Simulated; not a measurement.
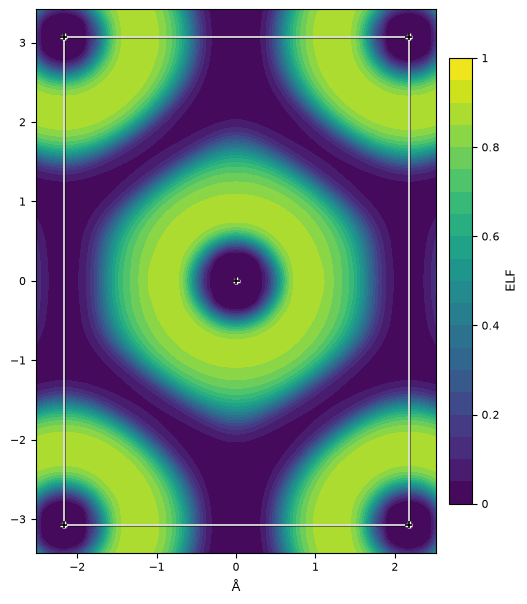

The electron localisation function on a plane through atoms (crosses mark nuclei in the plane).

Theory: DFT PBE, scalar-relativistic, plane waves, PAW.

Candidates:
A. CsBr, a = 4.34 Å, b = 4.34 Å, c = 4.34 Å, α = 90.00°, β = 90.00°, γ = 90.00°. Space group Pm-3m; changed on purpose from its base cell (volume × 0.97).
B. GaAs, a = 4.05 Å, b = 4.05 Å, c = 6.67 Å, α = 90.00°, β = 90.00°, γ = 120.00°. Space group P6₃mc; a cell that goes back to a database of computed crystals (as listed there, or changed since), not necessarily the ambient phase.
C. LiBr, a = 5.51 Å, b = 5.51 Å, c = 5.51 Å, α = 90.00°, β = 90.00°, γ = 90.00°. Space group Fm-3m.

Which system is this?

Candidate A: CsBr on the (110) plane of the conventional cell, which holds Cs and Br. Cs–Br (3.76 Å): the ELF is about 0.05 at the midpoint (a closed-shell, largely ionic contact).

Wall time of the runs: PBE single point (2 runs, 2 atoms), 1.9 to 9.1 s each; PBE cell relaxation (4 atoms), 1.7 min. They ran on one thread of Arm Neoverse V1 or Arm Neoverse V2. This isn't a like-for-like benchmark. The hosts were shared, and the program was a development build.
